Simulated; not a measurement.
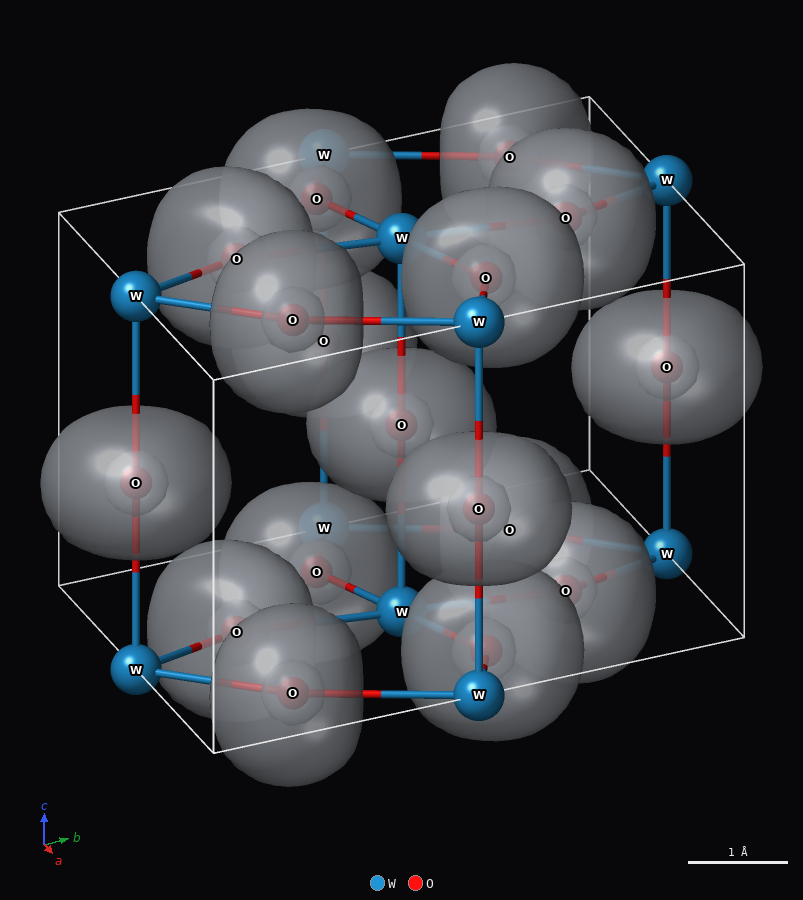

The picture shows: WO3. Isosurface of the ELF at 0.65 (grey), seen slightly off an axis. Core shells and regions of very low density are left out. Sticks mark near contacts.

Space group P6/mmm; computed pressure about 3 GPa in this cell.

Method: Kohn-Sham DFT of a periodic cell, PBE, built-in PAW.

In a PAW calculation such maps are meaningful between the atoms, not at the nuclei.

Where are the electrons localised?

Answer. The ELF exceeds this value in nine regions wrapped around O (the valence shell of each), counted in one cell of 12 atoms. Any copies at cell faces, edges or corners count once. Profiles from the grid: W–O (1.89 Å): the ELF peaks at about 0.80 in the valence shell of O, 0.5 Å from its nucleus, and drops to about 0.25 between the two atoms. W–O (1.95 Å): the ELF peaks at about 0.80 in the valence shell of O, 0.6 Å from its nucleus, and drops to about 0.20 between the two atoms.

The PBE single point behind this (12 atoms in its input) took 4.2 s of wall time on 4 threads of Arm Neoverse V2, with a peak memory of 0.61 GiB. The host was shared with other jobs. The program was a development build.
